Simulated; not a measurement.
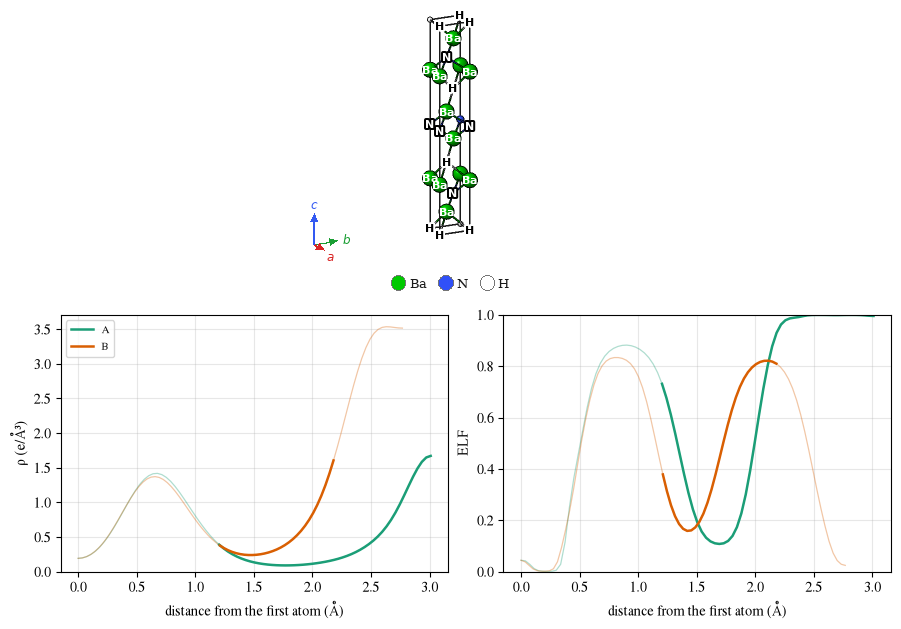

Ba2HN. Valence electron density and ELF along straight lines between neighbouring atoms. Thin, pale parts lie inside the atomic spheres. The structure is drawn too.

Space group R-3m.

The calculation used Kohn-Sham DFT of a periodic cell, PBEsol, built-in PAW.

In a PAW calculation such maps are meaningful between the atoms, not at the nuclei.

Input file:

```
crystal:
  lattice:
    - [2.013, 1.1622060919, 6.831]
    - [-2.013, 1.1622060919, 6.831]
    - [0.0, -2.3244121838, 6.831]
  atoms:
    - { symbol: Ba, position: [0.75996, 0.75996, 0.75996] }
    - { symbol: Ba, position: [0.24004, 0.24004, 0.24004] }
    - { symbol: "N", position: [0.5, 0.5, 0.5] }
    - { symbol: H, position: [0.0, 0.0, 0.0] }
hamiltonian:
  xc: pbesol
  pseudopotentials: { kind: paw }
kpoints:
  mp_grid: { grid: [8, 8, 8] }
scf:
  occupations: { method: gaussian, width: 0.05 }
output:
  forces: true
  stress: true
  eigenvalues: true
  write_density: true
  write_potential: true
  elf: true
  volumetric_format: npy
```

Run with:

```sh
dft run input.yaml --threads 2 --pin off --max-ram 5632MiB --backend cpu --events-out ev --progress --plain --runs-dir out
```

Below, planes, directions and counts refer to the conventional cell (a = 4.03 Å, b = 4.03 Å, c = 20.49 Å, α = 90.00°, β = 90.00°, γ = 120.00°).

Question: Which curve belongs to which contact (Ba–H and Ba–N)? The first atom named is at distance zero.

Answer: Curve A: Ba–H (3.01 Å): the density is about 0.13 e/Å³ at the midpoint; the ELF climbs to about 1 towards the hydrogen. Curve B: Ba–N (2.77 Å): the density is about 0.25 e/Å³ at the midpoint; the ELF is about 0.15 at the midpoint; an ionic contact with no shared pair.

The PBEsol single point behind this (4 atoms in its input) took 5 s (wall time) on 2 threads of Intel Xeon Platinum 8259CL (Skylake/Cascade Lake), with a peak memory of 0.46 GiB. The host was shared, and the program was a development build.
